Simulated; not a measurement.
**WSe2: geometry relaxation (part 2 of 3)**

The same run, continued: WSe2 (9 atoms in the cell); DFT PBEsol, scalar-relativistic, plane waves, PAW, no spin polarisation; cutoff 420 eV, 12×12×1 k-mesh, Gaussian smearing of 0.05 eV. The structure derives from a Materials Project entry. It belongs to a series of runs on one base structure; here: all atoms moved at random, sigma 0.1 A a component; relaxed back.

Geometry of the input (Å; fractional positions):
```
3.2709  0.0000  0.0000
-1.6355  2.8327  0.0000
0.0000  0.0000  29.1847
W  0.6626  0.3468  0.0031
W  0.3158  0.6348  0.7765
W  0.3339  0.6846  0.2305
Se 0.3288  0.6663  0.0558
Se 0.6718  0.3831  0.8296
Se 0.6531  0.3211  0.2764
Se 0.3868  0.6784  0.9409
Se 0.6610  0.3027  0.7161
Se 0.6528  0.3155  0.1711
```

**The program's output, continued**
```
SCF iter   1: F=—  HF=-63320.260153 eV  |F-HF|=—  |Δ(HF+E_count)|=         —  Δρ=6.58e-4  dr2=7.69e-4  ethr=5.61e-7  ⟨swp⟩=3.0  Hψ=28539  notcnv=0
preconditioner: auto → Resta (q_TF=auto, 2.437 Å⁻¹)  ε∞=4.6  [insulator: Δε(μ)=1.250 eV  Ē_g=8.778 eV  σ=0.050 eV  W_gap=1.00  n_scr=76 (ndim 8)  ℏωp=16.6 eV  f_vac=0.344  D(μ)=0.00/eV (n_scr^D=0)  ε∞_Penn≈4.6  vacuum switching on, ρ_ref=5.6e-3 e/Å³]
SCF iter   2: F=—  HF=-63320.260066 eV  |F-HF|=—  |Δ(HF+E_count)|=   8.69e-5  Δρ=3.57e-4  dr2=2.12e-4  ethr=5.57e-7  ⟨swp⟩=1.8  Hψ=6298  notcnv=0
SCF iter   3: F=—  HF=-63320.260044 eV  |F-HF|=—  |Δ(HF+E_count)|=   2.22e-5  Δρ=1.50e-4  dr2=7.45e-5  ethr=1.54e-7  ⟨swp⟩=2.0  Hψ=6717  notcnv=0
SCF iter   4: F=—  HF=-63320.260027 eV  |F-HF|=—  |Δ(HF+E_count)|=   1.74e-5  Δρ=2.02e-5  dr2=2.28e-6  ethr=5.40e-8  ⟨swp⟩=2.1  Hψ=6983  notcnv=0
SCF iter   5: F=—  HF=-63320.259777 eV  |F-HF|=—  |Δ(HF+E_count)|=   2.49e-4  Δρ=1.48e-5  dr2=1.62e-6  ethr=1.65e-9  ⟨swp⟩=2.4  Hψ=8707  notcnv=0
SCF iter   6: F=—  HF=-63320.259777 eV  |F-HF|=—  |Δ(HF+E_count)|=   1.75e-7  Δρ=5.17e-6  dr2=1.86e-7  ethr=1.18e-9  ⟨swp⟩=2.0  Hψ=6630  notcnv=0
SCF iter   7: F=—  HF=-63320.259777 eV  |F-HF|=—  |Δ(HF+E_count)|=   1.43e-8  Δρ=1.47e-6  dr2=1.33e-8  ethr=1.35e-10  ⟨swp⟩=2.0  Hψ=10417  notcnv=0
SCF iter   8: F=—  HF=-63320.259777 eV  |F-HF|=—  |Δ(HF+E_count)|=  4.87e-10  Δρ=4.83e-7  dr2=1.67e-9  ethr=9.64e-12  ⟨swp⟩=2.0  Hψ=10423  notcnv=0
SCF iter   9: F=—  HF=-63320.259777 eV  |F-HF|=—  |Δ(HF+E_count)|=  3.42e-10  Δρ=2.83e-7  dr2=1.20e-9  ethr=1.00e-12  ⟨swp⟩=10.1  Hψ=35024  notcnv=0
SCF iter  10: F=-63320.259777 eV  HF=-63320.259777 eV  |F-HF|=5.82e-11  |Δ(HF+E_count)|=  8.00e-11  Δρ=6.98e-8  dr2=3.20e-11  ethr=1.00e-12  ⟨swp⟩=6.9  Hψ=32407  notcnv=0
SCF 5 converged in 10 iterations: F = -63320.259777 eV  dr2 = 3.20e-11
relax step   5: F+E_penalty+E_count = -63320.25977721 eV  Δ(F+E_penalty+E_count) = -2.729e-4 eV  max|allowed force component| = 3.116e-3 eV/Å  Δτ_max = 0.0107 Å  P = -0.003 GPa  Ω = 271.576 Å³  energy of the carried Pulay correction = -1.547e-4 eV  (10 SCF iters, accepted)
Crystal: 9 atoms, lattice volume = 271.449 Å³
Basis set: ecut = 420 eV, 5405 PW (Γ), exchange–correlation on 48×48×400 points (8 copies of the dense FFT grid, shifted against one another)
iter 1 solved again at ethr=4.60e-7 eV; its pass at ethr=3.10e-3 eV (dr2=6.35e-4 eV) is discarded
SCF iter   1: F=—  HF=-63320.260217 eV  |F-HF|=—  |Δ(HF+E_count)|=         —  Δρ=6.80e-4  dr2=6.45e-4  ethr=4.60e-7  ⟨swp⟩=3.0  Hψ=26295  notcnv=0
preconditioner: auto → Resta (q_TF=auto, 2.437 Å⁻¹)  ε∞=4.6  [insulator: Δε(μ)=1.245 eV  Ē_g=8.780 eV  σ=0.050 eV  W_gap=1.00  n_scr=76 (ndim 8)  ℏωp=16.6 eV  f_vac=0.344  D(μ)=0.00/eV (n_scr^D=0)  ε∞_Penn≈4.6  vacuum switching on, ρ_ref=5.6e-3 e/Å³]
SCF iter   2: F=—  HF=-63320.260142 eV  |F-HF|=—  |Δ(HF+E_count)|=   7.43e-5  Δρ=3.76e-4  dr2=1.98e-4  ethr=4.60e-7  ⟨swp⟩=1.0  Hψ=6145  notcnv=0
SCF iter   3: F=—  HF=-63320.260133 eV  |F-HF|=—  |Δ(HF+E_count)|=   9.37e-6  Δρ=1.05e-4  dr2=1.80e-4  ethr=1.43e-7  ⟨swp⟩=2.1  Hψ=7879  notcnv=0
SCF iter   4: F=—  HF=-63320.260118 eV  |F-HF|=—  |Δ(HF+E_count)|=   1.51e-5  Δρ=2.21e-5  dr2=9.28e-7  ethr=1.31e-7  ⟨swp⟩=2.0  Hψ=6572  notcnv=0
SCF iter   5: F=—  HF=-63320.259864 eV  |F-HF|=—  |Δ(HF+E_count)|=   2.54e-4  Δρ=7.54e-6  dr2=4.50e-7  ethr=6.73e-10  ⟨swp⟩=2.8  Hψ=10314  notcnv=0
SCF iter   6: F=—  HF=-63320.259864 eV  |F-HF|=—  |Δ(HF+E_count)|=   5.44e-8  Δρ=2.81e-6  dr2=3.26e-8  ethr=3.26e-10  ⟨swp⟩=2.0  Hψ=7666  notcnv=0
SCF iter   7: F=—  HF=-63320.259864 eV  |F-HF|=—  |Δ(HF+E_count)|=   1.26e-9  Δρ=8.77e-7  dr2=3.52e-9  ethr=2.36e-11  ⟨swp⟩=2.5  Hψ=9773  notcnv=0
SCF iter   8: F=—  HF=-63320.259864 eV  |F-HF|=—  |Δ(HF+E_count)|=   2.16e-9  Δρ=3.78e-7  dr2=1.19e-9  ethr=2.55e-12  ⟨swp⟩=2.0  Hψ=11024  notcnv=0
SCF iter   9: F=—  HF=-63320.259864 eV  |F-HF|=—  |Δ(HF+E_count)|=  6.55e-11  Δρ=1.93e-7  dr2=4.15e-10  ethr=1.00e-12  ⟨swp⟩=2.0  Hψ=10629  notcnv=0
SCF iter  10: F=-63320.259864 eV  HF=-63320.259864 eV  |F-HF|=2.18e-11  |Δ(HF+E_count)|=  1.24e-10  Δρ=6.17e-8  dr2=3.48e-11  ethr=1.00e-12  ⟨swp⟩=9.0  Hψ=32488  notcnv=0
SCF 6 converged in 10 iterations: F = -63320.259864 eV  dr2 = 3.48e-11
relax step   6: F+E_penalty+E_count = -63320.25986378 eV  Δ(F+E_penalty+E_count) = -8.656e-5 eV  max|allowed force component| = 2.173e-3 eV/Å  Δτ_max = 0.0124 Å  P = +0.000 GPa  Ω = 271.449 Å³  energy of the carried Pulay correction = -1.379e-4 eV  (10 SCF iters, accepted)
Initial wavefunctions: pseudopotential atomic-orbital guess (no wavefunctions were taken with the density)
iter 1 solved again at ethr=1.04e-7 eV; its pass at ethr=3.10e-3 eV (dr2=1.43e-4 eV) is discarded
SCF iter   1: F=—  HF=-63320.257804 eV  |F-HF|=—  |Δ(HF+E_count)|=         —  Δρ=1.48e-4  dr2=1.37e-6  ethr=1.04e-7  ⟨swp⟩=4.7  Hψ=41736  notcnv=0
preconditioner: auto → Resta (q_TF=auto, 2.437 Å⁻¹)  ε∞=4.6  [insulator: Δε(μ)=1.245 eV  Ē_g=8.775 eV  σ=0.050 eV  W_gap=1.00  n_scr=76 (ndim 8)  ℏωp=16.6 eV  f_vac=0.344  D(μ)=0.00/eV (n_scr^D=0)  ε∞_Penn≈4.6  vacuum switching on, ρ_ref=5.6e-3 e/Å³]
SCF iter   2: F=—  HF=-63320.259095 eV  |F-HF|=—  |Δ(HF+E_count)|=   1.29e-3  Δρ=7.46e-5  dr2=3.48e-7  ethr=9.95e-10  ⟨swp⟩=3.9  Hψ=14493  notcnv=0
SCF iter   3: F=—  HF=-63320.259978 eV  |F-HF|=—  |Δ(HF+E_count)|=   8.84e-4  Δρ=8.32e-6  dr2=1.36e-7  ethr=2.52e-10  ⟨swp⟩=3.3  Hψ=10097  notcnv=0
SCF iter   4: F=—  HF=-63320.259999 eV  |F-HF|=—  |Δ(HF+E_count)|=   2.06e-5  Δρ=2.13e-6  dr2=1.81e-8  ethr=9.84e-11  ⟨swp⟩=3.0  Hψ=8433  notcnv=0
SCF iter   5: F=—  HF=-63320.260001 eV  |F-HF|=—  |Δ(HF+E_count)|=   2.09e-6  Δρ=5.71e-7  dr2=4.77e-10  ethr=1.31e-11  ⟨swp⟩=2.6  Hψ=8058  notcnv=0
iter 6 met the thresholds in force, and the SCF goes on: an eigenvalue changes by 1.07 meV, over its tolerance of 1.06 meV (output.eigenvalues, Limitations)
SCF iter   6: F=-63320.260001 eV  HF=-63320.260001 eV  |F-HF|=1.91e-8  |Δ(HF+E_count)|=   2.19e-7  Δρ=2.07e-7  dr2=1.70e-10  ethr=1.00e-12  ⟨swp⟩=11.6  Hψ=38173  notcnv=0
SCF iter   7: F=-63320.260001 eV  HF=-63320.260001 eV  |F-HF|=6.55e-11  |Δ(HF+E_count)|=   1.93e-8  Δρ=6.71e-8  dr2=3.23e-11  ethr=1.00e-12  ⟨swp⟩=7.4  Hψ=32879  notcnv=0
SCF 7 converged in 7 iterations: F = -63320.260001 eV  dr2 = 3.23e-11
relax step   7: F+E_penalty+E_count = -63320.26000118 eV  Δ(F+E_penalty+E_count) = -1.374e-4 eV  max|allowed force component| = 2.176e-3 eV/Å  Δτ_max = 0.0000 Å  P = -0.000 GPa  Ω = 271.449 Å³  stress off target by 5.50e-3 GPa  SCF on the basis re-selected at this cell (its energy is not comparable with the rows above)  (7 SCF iters)
```

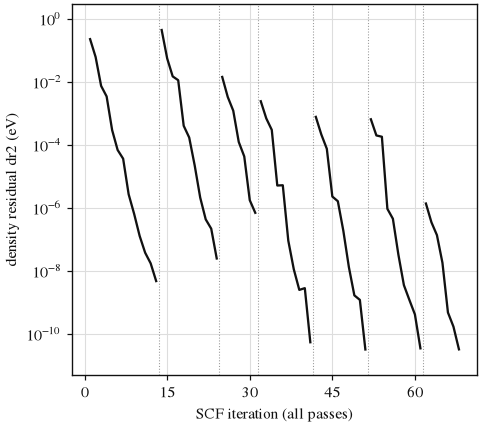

Fig. 1: Convergence of the self-consistent field: density residual dr2 against the SCF iteration. The dotted lines part the SCF passes of the relaxation: geometry steps, rejected trials and re-solves on a re-selected basis. The 7 passes take 7 to 13 iterations each, 68 in all.

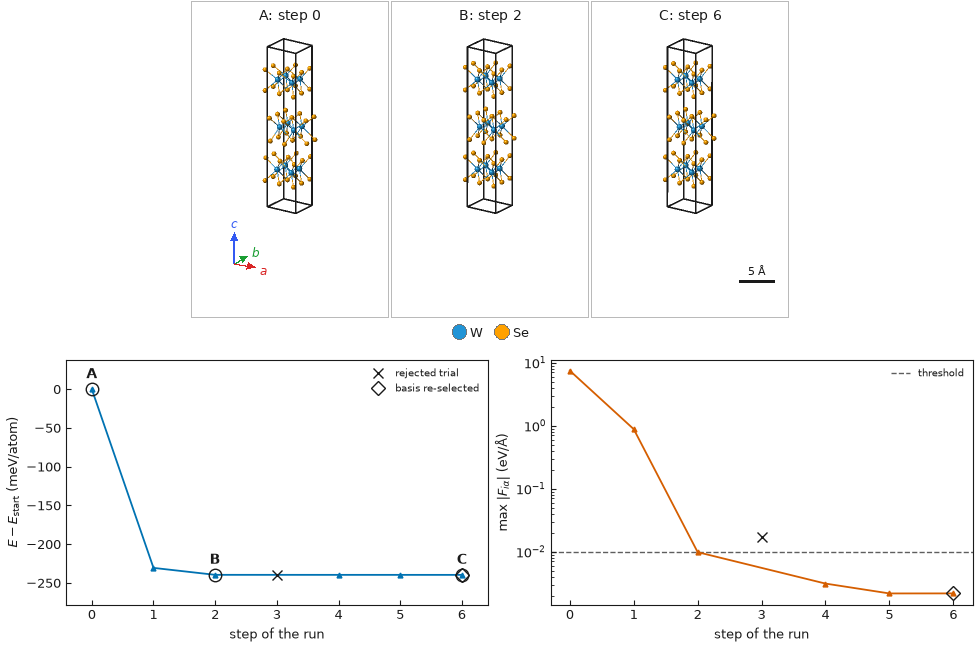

Fig. 2: Frames of the relaxation (ball-and-stick view of the 2 × 2 repeat of the cell, with the vacuum cut short, with bonded neighbours outside it, seen slightly off an axis) above the curves, on which the letters mark them (the first geometry is step 0 here and step 1 in the log).

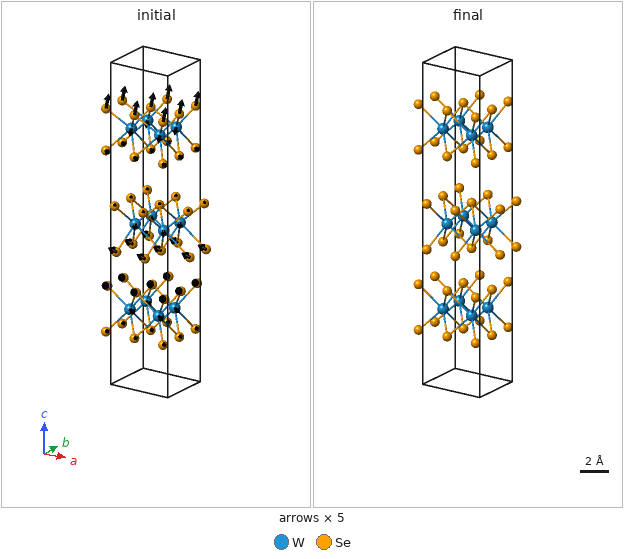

Fig. 3: Before (left) and after (right) the relaxation, at one scale (ball-and-stick view of the 2 × 2 repeat of the cell, with the vacuum cut short, with bonded neighbours outside it, seen slightly off an axis). The black arrows give the displacements (without the part carried along by the change of the cell), magnified 5 times. Se6 moves most relative to the cell: 0.22 Å. Largest moves by element: Se 0.22 Å, W 0.12 Å. In the plane the drawn cell goes a 6.542 → 6.542 Å (0.0 %), b 6.542 → 6.541 Å (0.0 %). Distances before and after: W3–Se6 2.245 → 2.522 Å, W1–Se7 2.740 → 2.524 Å, W2–Se5 2.322 → 2.524 Å, W1–Se4 2.407 → 2.524 Å. Among the angles that change: Se6–W3–Se6 90.8° → 80.8°, W3–Se6–W3 90.7° → 80.8°, W3–Se6–W3 88.2° → 80.8°. The space group, which depends on the tolerance, stays P1 (No. 1). The energy falls by 240 meV per atom in 5 geometry steps. Largest force component: 7.5 eV/Å at the start, 0.0022 eV/Å at the end. The line search rejected the trial step at point 3 (counted from 0) and went back. A last SCF at the same geometry on a re-selected plane-wave basis shifts the energy by next to nothing (0.0 meV per atom). (Atoms are counted from 1 in the order of the input.)

```
basis re-selected at this cell: Δ(F+E_penalty+E_count) = -1.374e-4 eV, ΔP = -0.001 GPa vs the last step (what re-selecting the basis moved, of the pressure what is left beyond the Pulay correction that the steps carried, after the strain that the cell walked since its last selection, with what the two solves' SCF thresholds leave and, on support functions, any second-order correction that the steps lacked; it is no measure of the basis error at this ecutwfc). This SCF's stress stands 5.50e-3 GPa from its target on what of the cell is left free (relax.cell.stress_tol is 1.00e-1 GPa) and its largest allowed force component is 2.18e-3 eV/Å (relax.f_tol is 1.00e-2 eV/Å): within both
WARN: The output density's exchange-correlation potential varies sharply where the density is thin. Do not read a vacuum level from v_tot or v_xc, or from such a field of the output density. On a cell that repeats whose density bears no net charge and no dipole along the vacuum's axis use v_es (v_loc + v_h of the components); under efield.dipole_correction with no amplitude use v_es + v_field, which holds any external_charges[].barrier, or the levels of the report's work_function block, which leave it out; under a non-zero efield.amplitude the vacuum is tilted and has no level; on a cell that repeats and bears such a dipole with no correction it is tilted too, and efield.dipole_correction with no amplitude gives each side of its ramp a level where efield: is served; in a cell that repeats whose density bears a net charge (total_charge, or a fill off its count) it is curved and has none; of a slab under crystal.periodic whose density bears no net charge use v_es, which has a level on each side, short of where the two are joined; of another it falls or rises all the way out and has none; of a slab beside external_charges read slab_vacuum_level instead, which it has where they leave it neutral. The grid or the basis barely resolves most such structure, and the values can differ between equally converged runs; as a rule a tighter scf.convergence.dr2_threshold does not remove it. Where the density itself ripples (under the LDA too) a higher basis.ecutwfc lessens it. The files hold the spikes' plane waves up to the density's cutoff. Files: v_tot_of_output_density and the like, and their columns of v_z.tsv (output.write_potential); v_xc_of_output_density and the like, and their columns of v_comp_z.tsv (output.write_potential_components). Measured: with its Gaussian average of σ = 0.25 Å subtracted twice, the exchange-correlation potential is over 0.1 eV at 692 of the grid points where the equally averaged density (valence and model cores) is under 1e-3 e/Å³, and 0.658 eV at the most among them, at an averaged density of 7.7e-8 e/Å³. See output.write_potential in the manual, Limitations
SCF converged after 7 iterations
an eigenvalue changed by more than its tolerance at an iteration that met the thresholds in force, so the SCF went on 1 time: the last check found none over its tolerance
Free energy (F): -63320.260001 eV
Harris-Foulkes:  -63320.260001 eV  (|F-HF|=6.55e-11)
Internal energy: -63320.260001 eV  (E = F + TS)
E sigma→0 (E₀):  -63320.260001 eV
Fermi energy:    7.464362 eV
--- Per-component energies (eV) ---
  E_band       = -3343.874626
  E_kinetic    = 2070.200075
  E_local      = -122162.511803  (includes V_loc(G=0)·N_el)
  E_nonlocal   = -3543.135218
  E_hartree    = 60339.239830
  E_xc         = -1419.249692
  E_vxc        = -1309.203124  (∫ρ·V_xc dr)
  E_paw        = -36516.936097  (= ΣΔE_a)
  E_vpaw       = 922.298907  (= ΣTr[D̂ρ^β])
  E_aug_tail   = -0.003826  (compensation charges beyond the density's cutoff)
  E_ewald      = 37905.420652
  E_core_change = 6.716079  (= ΣΔE_core)
  E_smearing   = -0.000000  (= −TS)
  E_closure    = -0.000000  (closes the sum)
  Σ components = -63320.260001   (vs F -63320.260001, Δ=0.00e0)
--- Forces (eV/Å), atoms counted from 1 ---
  atom   1  W     -0.00003931    -0.00133440    -0.00032811
  atom   2  W      0.00005316     0.00161512    -0.00088748
  atom   3  W      0.00004097     0.00150887    -0.00028507
  atom   4  Se     0.00071397    -0.00029729    -0.00063886
  atom   5  Se     0.00079524    -0.00158956    -0.00057265
  atom   6  Se     0.00146754    -0.00136831    -0.00067106
  atom   7  Se    -0.00028217     0.00192443     0.00085215
  atom   8  Se    -0.00057372    -0.00056136     0.00136253
  atom   9  Se    -0.00217569     0.00010252     0.00116864
  max |Σ_I F_I| component: 9.11e-8 eV/Å
--- Stress (GPa, compression-positive) ---
        0.000129       0.001061       0.002261
        0.001061       0.003089      -0.001639
        0.002261      -0.001639      -0.004082
  P = ⅓ Tr σ = -0.0003 GPa (-0.003 kbar)
--- Band table (eV; the first three rows and the last of 74) ---
```

Run time: the PBEsol cell relaxation behind this (9 atoms in its input) took 3.8 min (wall time) on 2 threads of AMD EPYC 9R45 (Zen 5), with a peak memory of 1.5 GiB. The command was `dft run input.yaml --threads 2 --pin off --max-ram 5120MiB --backend cpu --events-out ev --progress --plain --runs-dir out`. The host was shared, and the program was a development build.
